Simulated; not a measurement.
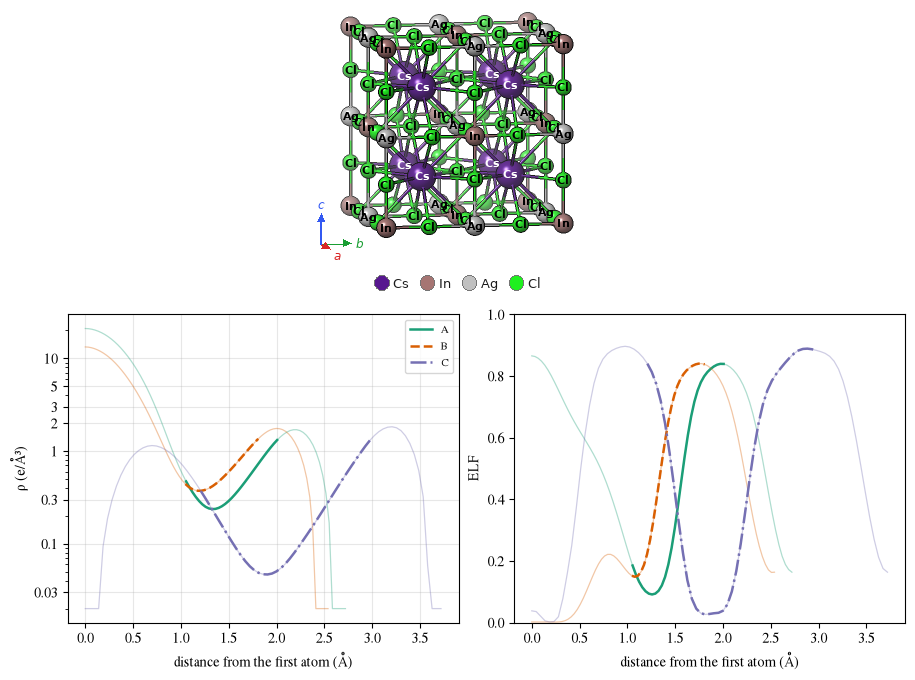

The picture shows: Cs₂InAgCl₆. Valence pseudo-density and ELF along straight lines between neighbouring atoms. Thin, pale parts lie inside the atomic spheres. The structure is drawn too.

Space group Fm-3m.

Method: DFT r2SCAN, scalar-relativistic, plane waves, PAW.

The density is the valence pseudo-density of a PAW calculation; it isn't the true density close to the nuclei.

```
Cs In Ag Cl
1.0
    10.51764    0.00000    0.00000
     0.00000   10.51764    0.00000
     0.00000    0.00000   10.51764
Cs In Ag Cl
8 4 4 24
Direct
  0.25000 0.25000 0.25000
  0.75000 0.75000 0.25000
  0.75000 0.25000 0.75000
  0.25000 0.75000 0.75000
  0.75000 0.25000 0.25000
  0.25000 0.75000 0.25000
  0.25000 0.25000 0.75000
  0.75000 0.75000 0.75000
  0.00000 0.00000 0.00000
  0.50000 0.50000 0.00000
  0.50000 0.00000 0.50000
  0.00000 0.50000 0.50000
  0.50000 0.00000 0.00000
  0.00000 0.50000 0.00000
  0.00000 0.00000 0.50000
  0.50000 0.50000 0.50000
  0.24134 0.00000 0.00000
  0.74134 0.50000 0.00000
  0.74134 0.00000 0.50000
  0.24134 0.50000 0.50000
  0.00000 0.24134 0.00000
  0.50000 0.74134 0.00000
  0.50000 0.24134 0.50000
  0.00000 0.74134 0.50000
  0.75866 0.00000 0.00000
  0.25866 0.50000 0.00000
  0.25866 0.00000 0.50000
  0.75866 0.50000 0.50000
  0.50000 0.25866 0.00000
  0.00000 0.75866 0.00000
  0.00000 0.25866 0.50000
  0.50000 0.75866 0.50000
  0.00000 0.00000 0.24134
  0.50000 0.50000 0.24134
  0.50000 0.00000 0.74134
  0.00000 0.50000 0.74134
  0.50000 0.00000 0.25866
  0.00000 0.50000 0.25866
  0.00000 0.00000 0.75866
  0.50000 0.50000 0.75866
```

> Which curve belongs to which contact (Ag–Cl, Cs–Cl and In–Cl)? The first atom named is at distance zero.

Curve A: Ag–Cl (2.72 Å): ρ is about 0.24 e/Å³ halfway; the ELF peaks at about 0.85 in the valence shell of Cl, 0.7 Å from its nucleus, and drops to about 0.10 between the two atoms (no localised pair shows between them). Curve B: In–Cl (2.54 Å): the density is about 0.39 e/Å³ at the midpoint; the ELF peaks at about 0.85 in the valence shell of Cl, 0.8 Å from its nucleus, and is about 0.35 at the midpoint. Curve C: Cs–Cl (3.72 Å): ρ is about 0.05 e/Å³ halfway; the ELF is about 0 at the midpoint: an ionic contact with no shared pair.

The r2SCAN cell relaxation behind this (10 atoms in its input) took 49 s on 4 threads of Arm Neoverse V2, with a peak memory of 1.8 GiB. Command: `dft run input.yaml --threads 4 --pin off --max-ram 10240MiB --backend cpu --events-out ev --progress --plain --runs-dir out`. The host was shared, and the program was a development build.
